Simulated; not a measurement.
The coordinates of a crystal:

Space group Fm-3m (No. 225). a = 4.139 Å, b = 4.139 Å, c = 4.139 Å, α = 90.00°, β = 90.00°, γ = 90.00°
| atom | site | symmetry | x | y | z |
| --- | --- | --- | --- | --- | --- |
| Ta | 4a | m-3m | 0.0000 | 0.0000 | 0.0000 |

Q: Say what kind of structure these coordinates give.

A: The element is tantalum. The atoms follow space group Fm-3m (No. 225); the Bravais lattice is face-centred cubic. It belongs to the family called face-centred cubic (Cu type). The cell holds four atoms. The coordination shell of Ta holds twelve Ta in a cuboctahedral arrangement at 2.93 Å. The bonds build a three-dimensional framework.

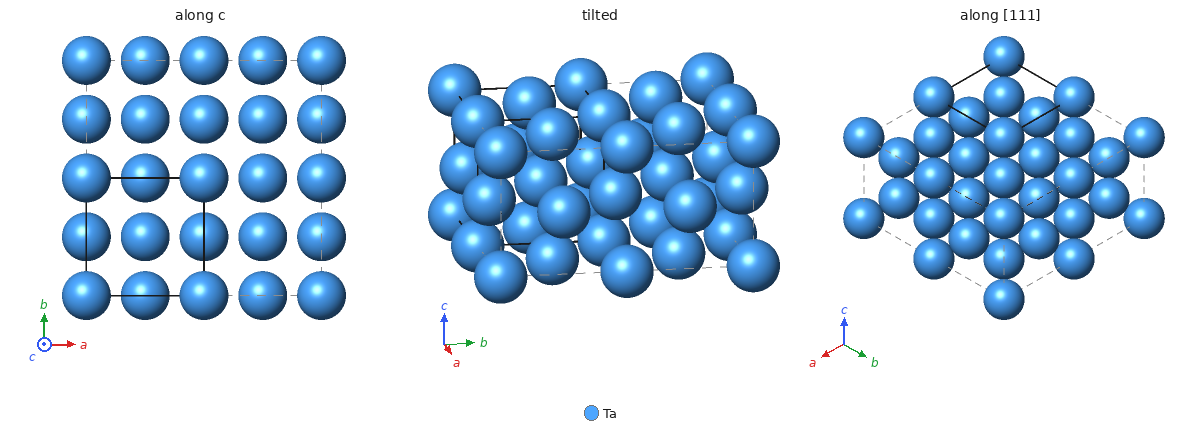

Spheres-only representation of a periodic structure, projected along the c axis, slightly off an axis and along [111]. The solid frame is a single conventional unit cell within a 2×2×1 block.

Provenance: a structure as deposited in the Crystallography Open Database. The cell was then strained or its atoms displaced on purpose. It was the input of a calculation with the program.

At this level of theory the cell isn't at rest (compressed, at 11 GPa), so its distances can differ from those at equilibrium, the more so the softer the solid.

The r2SCAN single point behind this took 7.4 s of wall time on one thread (processor not recorded). Command: `dft run input.yaml --threads 1 --pin off --max-ram 1331MiB --backend cpu --events-out ev --progress --plain --runs-dir out`. The program was a development build.
